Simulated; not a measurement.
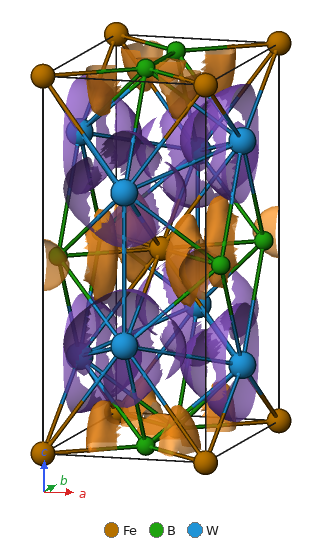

The picture shows: FeB$_{2}$W$_{2}$. Deformation density (self-consistent density less superposed neutral spherical atoms): orange surfaces at +0.05 and purple ones at −0.05 e/Å³, in the conventional cell seen slightly off an axis (the regions close to the nuclei are left out). Cores are masked to 0.9 Å (Fe), 0.7 Å (B) and 1.0 Å (W).

Space group Immm; the calculation finds a residual pressure of about 5 GPa at this fixed cell; computed without spin polarisation. The cell comes from a database of computed structures, not from a measurement.

These are results of an electronic-structure code, DFT PBE, scalar-relativistic, plane waves, PAW, not measurements.

In a PAW calculation such maps are meaningful between the atoms, not at the nuclei.

```cif
data_structure
_symmetry_space_group_name_H-M 'P 1'
_symmetry_Int_Tables_number 1
_cell_length_a 3.1521
_cell_length_b 4.5628
_cell_length_c 7.0992
_cell_angle_alpha 90.000
_cell_angle_beta 90.000
_cell_angle_gamma 90.000
_cell_volume 102.10
loop_
_atom_site_label
_atom_site_type_symbol
_atom_site_fract_x
_atom_site_fract_y
_atom_site_fract_z
_atom_site_occupancy
Fe1 Fe 0.50000 0.50000 0.50000 1
Fe2 Fe 0.00000 0.00000 0.00000 1
B1 B 0.50000 0.70657 0.00000 1
B2 B 0.00000 0.20657 0.50000 1
B3 B 0.50000 0.29343 0.00000 1
B4 B 0.00000 0.79343 0.50000 1
W1 W 0.50000 0.00000 0.70320 1
W2 W 0.00000 0.50000 0.20320 1
W3 W 0.50000 0.00000 0.29680 1
W4 W 0.00000 0.50000 0.79680 1
```

Question: Read the map: where is density gained and where lost?

Answer: B–B (1.89 Å): Δρ is +0.06 e/Å³ at the midpoint. B–Fe (2.07 Å): Δρ is +0.06 e/Å³ at the midpoint (close to a masked core, so read it with care). B–W (2.34 Å): Δρ is about zero at the midpoint (close to a masked core, so read it with care). Fe–W (2.63 Å): Δρ is +0.03 e/Å³ at the midpoint. Over the whole cell, outside the masked cores, the largest gain lies at the edge of the masked core of B, and the largest loss lies at the edge of the masked core of W. In all about 0.18 e an atom is rearranged against the free atoms. Bader charges: Fe −0.09, B −0.77 and W +0.82 e. Among metals such charges hang on how the charge between the atoms is shared out.

Question: Metal or insulator at this level?

Answer: It is a metal at this level of theory.

The run behind this (5 atoms in its input) took 41 s of wall time on 2 threads of Arm Neoverse V1, with a peak memory of 0.57 GiB. The command was `dft run input.yaml --threads 2 --pin off --max-ram 4096MiB --backend cpu --events-out ev --progress --plain --runs-dir out`. The host was shared with other jobs. The program was a development build.
